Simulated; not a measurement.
## Electronic structure of Ga₂AsP in real space

The calculation's input:

```
crystal:
  lattice:
    - [3.9778969733, 0.0, 0.0]
    - [0.0, 3.9778969733, 0.0]
    - [0.0, 0.0, 5.6255958494]
  atoms:
    - { symbol: Ga, position: [0.0, 0.0, 0.0] }
    - { symbol: Ga, position: [0.5, 0.5, 0.5] }
    - { symbol: As, position: [0.0, 0.5, 0.25] }
    - { symbol: P, position: [0.5, 0.0, 0.75] }
basis:
  ecutwfc: 420
kpoints:
  mp_grid: { grid: [8, 8, 6] }
hamiltonian:
  xc: pbe
scf:
  occupations: { method: gaussian, width: 0.1 }
output:
  forces: true
  stress: true
  eigenvalues: true
  populations: true
  write_density: true
  write_potential: true
  elf: true
  volumetric_format: npy
relax:
  adjacent_minimum: "off"
  f_tol: 0.01
  max_steps: 45
  cell: { stress_tol: 0.05 }
```

Launched as:

```sh
dft run input.yaml --threads 2 --pin off --max-ram 5120MiB --backend cpu --events-out ev --progress --plain --runs-dir out
```

Below, planes, directions and counts refer to the conventional cell (a = 3.98 Å, b = 3.98 Å, c = 5.63 Å, α = 90.00°, β = 90.00°, γ = 90.00°).

The fields are those of the relaxed geometry.

Space group P-4m2.

These are results of DFT PBE, scalar-relativistic, plane waves, PAW, not measurements.

In a PAW calculation such maps are meaningful between the atoms, not at the nuclei.

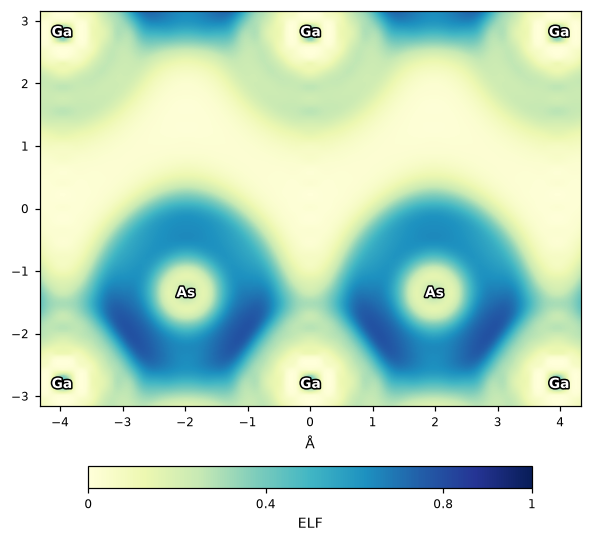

Figure 1. ELF on the (100) plane of the conventional cell.

### Describe what can be read from this map.

- Atoms in the plane: Ga and As.
- Ga–As (2.47 Å): the ELF peaks at about 0.80 between the atoms (a shared electron pair).

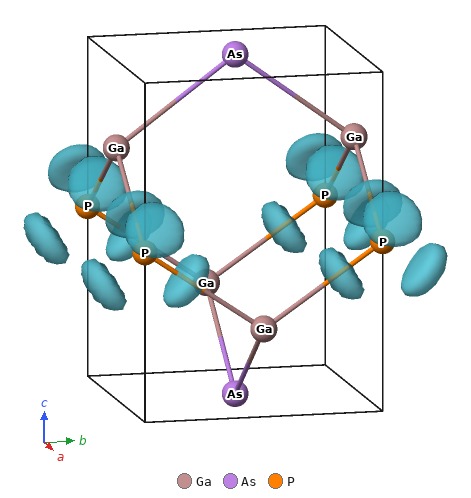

Figure 2. Isosurface of the ELF at 0.85 (cyan), seen slightly off an axis. Core shells and regions of very low density are left out. Sticks mark near contacts.

### Describe the localisation domains.

At this value the surface marks out four lobes of the valence shell of P pointing towards Ga (polar bonds), counted in one cell of 4 atoms. Regions shared between cells count once. Along the contacts the grid gives the following. Ga–P (2.41 Å): the ELF peaks at about 0.90 in the valence shell of P, 0.9 Å from its nucleus, and is about 0.75 at the midpoint.

### Does the calculation give a band gap?

It is gapped, with a Kohn–Sham gap of 0.80 eV at the computed k-points, an upper bound to the gap of this method.

Run time: the PBE cell relaxation behind this (4 atoms in its input) took 16 s of wall time on 2 threads of Intel Xeon 6975P-C (Granite Rapids), with a peak memory of 0.5 GiB. The host was shared, and the program was a development build.
